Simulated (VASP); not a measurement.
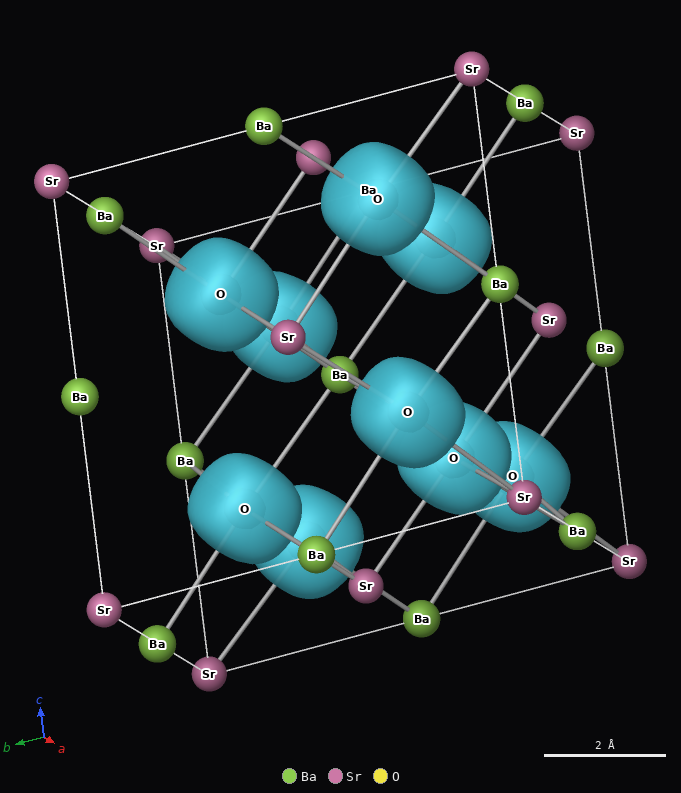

BaSrO2. Isosurface of the ELF at 0.7 (cyan), seen at an oblique angle. Only the valence region is drawn (cores and ρ < 0.01 e/Å³ removed). Sticks mark near contacts.

Space group P1; a structure from a database of computed crystals, not necessarily the ambient phase; changed on purpose from its base cell (dynamics (nvt nose hoover) at 200 K, volume × 1.0, from the last frame before); not relaxed (largest force 0.6 eV/Å).

Method: Kohn-Sham DFT of a periodic cell, PBE, VASP PAW PBE potentials, recommended (VASP 6.6.1).

In a PAW calculation such maps are meaningful between the atoms, not at the nuclei.

```yaml
crystal:
  lattice:
    - [3.84186, -3.84186, -5.42780]
    - [3.84186, 3.84186, 5.42780]
    - [-3.84186, -3.84186, 5.42780]
  atoms:
    - { symbol: Ba, position: [0.50314, 0.50364, 0.49718] }
    - { symbol: Ba, position: [0.99626, 0.49495, 0.99894] }
    - { symbol: Ba, position: [0.99510, 0.99516, 0.49878] }
    - { symbol: Ba, position: [0.50315, 0.00037, 0.99892] }
    - { symbol: Sr, position: [0.50574, 0.00685, 0.49423] }
    - { symbol: Sr, position: [0.00231, 0.00126, 0.00373] }
    - { symbol: Sr, position: [0.00937, 0.50183, 0.50989] }
    - { symbol: Sr, position: [0.49131, 0.50059, 0.00121] }
    - { symbol: O, position: [0.48637, 0.26017, 0.23587] }
    - { symbol: O, position: [0.02618, 0.25947, 0.77129] }
    - { symbol: O, position: [0.99163, 0.73643, 0.24136] }
    - { symbol: O, position: [0.48263, 0.75090, 0.74657] }
    - { symbol: O, position: [0.50352, 0.24629, 0.74892] }
    - { symbol: O, position: [0.00058, 0.24432, 0.26665] }
    - { symbol: O, position: [0.98856, 0.73678, 0.74410] }
    - { symbol: O, position: [0.49279, 0.75834, 0.24879] }
```

**Identify the bonds, lone pairs and shells in this picture.**

The surface consists of eight regions wrapped around O (the valence shell of each), counted in one cell of 16 atoms. Regions shared between cells count once.

Values along some short contacts:
Sr–O (2.53 Å): the ELF is about 0.10 at the midpoint: an ionic contact with no shared pair. Ba–O (2.61 Å): the ELF is about 0.15 at the midpoint; a closed-shell, largely ionic contact.

**Metal or insulator at this level of theory?**

It is gapped, with a Kohn–Sham gap of 2.6 eV at the computed k-points, an upper bound to the gap of this method.

Cost: the PBE single point behind this (16 atoms in its input) took 5.6 min of wall time on one MPI rank of Intel Xeon Platinum 8488C (Sapphire Rapids). Command: `mpirun -np 1 vasp_std > vasp.out`. The host was shared, so the time is rough.
